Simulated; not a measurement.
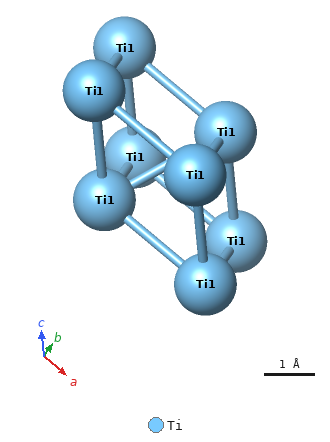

Fig. 1: The input geometry of run A (ball-and-stick view of the cell of the calculation, seen slightly off an axis; atoms are numbered from 1 in the order of the input).

# Mending a single-point calculation on Ti

System: Ti (1 atom in the cell).
Method of run A: DFT, LDA, plane waves, PAW.

The structure derives from an entry of the Crystallography Open Database. Text and figures count atoms from 1; the logs count them from 0 in places.

## Input file, run A
```yaml
crystal:
  lattice:
    - [-1.616385, 1.616385, 1.641]
    - [1.616385, -1.616385, 1.641]
    - [1.616385, 1.616385, -1.641]
  atoms:
    - { symbol: Ti, position: [0.0, 0.0, 0.0] }
basis:
  ecutwfc: 420
kpoints:
  mp_grid: { grid: [20, 20, 20] }
hamiltonian:
  xc: lda
scf:
  occupations: { method: gaussian, width: 0.15 }
  max_iter: 100
output:
  forces: true
  eigenvalues: true
  stress: true
magnetization:
  spin_polarized: 2.5
```

Command:
```bash
dft run input.yaml --threads 1 --pin off --max-ram 2560MiB --backend cpu --events-out ev --progress --plain --runs-dir out
```

Hardware: 1 thread of Intel Xeon (Sapphire Rapids), 192 GiB of memory available, shared host.

## Output (run A)
```
Error: YAML parse error: error: line 22 column 19: invalid boolean (strict mode expects true/false)
  --> <input>:22:19
   |
20 |   stress: true
21 | magnetization:
22 |   spin_polarized: 2.5
   |                   ^ invalid boolean (strict mode expects true/false)
```

Q: Diagnose this run and give a change of the input that cures it.

A: This input holds a deliberate fault: a value of the wrong type (`magnetization.spin_polarized`). The program refused the input: “YAML parse error: error: line 22 column 19: invalid boolean (strict mode expects true/false) --> <input>:22:19 | 20 | stress: true 21 | magnetization: 22 | spin_polarized: 2.5 | ^ invalid boolean (strict mode expects true/false)”

A run of the same system that converges differs from this input as follows (lines with − go, lines with + come):
```diff
-  max_iter: 100
-magnetization:
-  spin_polarized: 2.5
```

## Output, shortened to warnings, some set-up lines, iterations and results (run B)
```
Basis set: ecut = 420 eV, 321 PW (Γ)
Symmetry: 16 space group operations
k-points: 641 of 8000
Initial density: superposition of atomic densities (neutral atoms: chi_scale 0, normalization atom), corrected by the library's trained network
[...]
SCF iter   1: F=—  HF=-2450.189378 eV  |F-HF|=—  |Δ(HF+E_count)|=         —  Δρ=5.62e-3  dr2=3.03e-3  ethr=1.77e-3  ⟨swp⟩=4.5  Hψ=34130  notcnv=0
SCF iter   2: F=—  HF=-2450.188889 eV  |F-HF|=—  |Δ(HF+E_count)|=   4.89e-4  Δρ=2.75e-3  dr2=6.08e-4  ethr=2.53e-5  ⟨swp⟩=1.0  Hψ=11538  notcnv=0
SCF iter   3: F=—  HF=-2450.188894 eV  |F-HF|=—  |Δ(HF+E_count)|=   4.84e-6  Δρ=7.60e-4  dr2=9.85e-5  ethr=5.07e-6  ⟨swp⟩=2.7  Hψ=10277  notcnv=0
SCF iter   4: F=—  HF=-2450.188860 eV  |F-HF|=—  |Δ(HF+E_count)|=   3.36e-5  Δρ=9.76e-5  dr2=4.48e-7  ethr=8.21e-7  ⟨swp⟩=2.8  Hψ=10627  notcnv=0
SCF iter   5: F=-2450.188860 eV  HF=-2450.188861 eV  |F-HF|=4.08e-8  |Δ(HF+E_count)|=   6.37e-8  Δρ=1.69e-5  dr2=5.52e-8  ethr=3.73e-9  ⟨swp⟩=2.0  Hψ=10259  notcnv=0
SCF iter   6: F=-2450.188861 eV  HF=-2450.188861 eV  |F-HF|=4.55e-13  |Δ(HF+E_count)|=   1.71e-8  Δρ=3.62e-7  dr2=9.93e-12  ethr=4.60e-10  ⟨swp⟩=2.1  Hψ=20788  notcnv=0
SCF 1 converged in 6 iterations: F = -2450.188861 eV  dr2 = 9.93e-12
SCF converged after 6 iterations
Free energy (F): -2450.188861 eV
Harris-Foulkes:  -2450.188861 eV  (|F-HF|=4.55e-13)
Internal energy: -2450.163221 eV  (E = F + TS)
E sigma→0 (E₀):  -2450.176041 eV
Entropy (-TS):   -0.025639 eV (-25.639 meV/atom)
Fermi energy:    13.009090 eV
--- Per-component energies (eV) ---
  E_band       = -155.041335
  E_kinetic    = 272.689705
  E_local      = -810.597029  (includes V_loc(G=0)·N_el)
  E_nonlocal   = 12.454300
  E_hartree    = 331.935968
  E_xc         = -96.509993
  E_vxc        = -121.444146  (∫ρ·V_xc dr)
  E_paw        = -999.201297  (= ΣΔE_a)
  E_vpaw       = -172.016291  (= ΣTr[D̂ρ^β])
  E_aug_tail   = 0.000105  (compensation charges beyond the density's cutoff)
  E_ewald      = -1161.260932
  E_core_change = 0.325950  (= ΣΔE_core)
  E_smearing   = -0.025639  (= −TS)
  E_closure    = -0.000000  (closes the sum)
  Σ components = -2450.188861   (vs F -2450.188861, Δ=0.00e0)
--- Forces (eV/Å), atoms counted from 1 ---
  atom   1  Ti     0.00000000     0.00000000     0.00000000
  max |Σ_I F_I| component: 2.59e-31 eV/Å
--- Stress (GPa, compression-positive) ---
       -8.292875       0.000000      -0.000000
        0.000000      -8.292875       0.000000
       -0.000000       0.000000      -7.982763
  P = ⅓ Tr σ = -8.1895 GPa (-81.895 kbar)
```

## The two runs side by side

```csv
quantity,run A,run B
outcome,refused,converged
free energy per atom (eV),–,−2450.1889
gap on the mesh (eV),–,0.00
pressure (GPa),–,−8.19
volume per atom (Å³),–,17.15
largest force (eV/Å),–,0.000
SCF iterations,–,6
irreducible k-points,–,641
plane waves at Γ,–,321
```

Notes on run B: The cell is under a tension of 8.2 GPa at this level, so it is not at its volume of zero pressure.
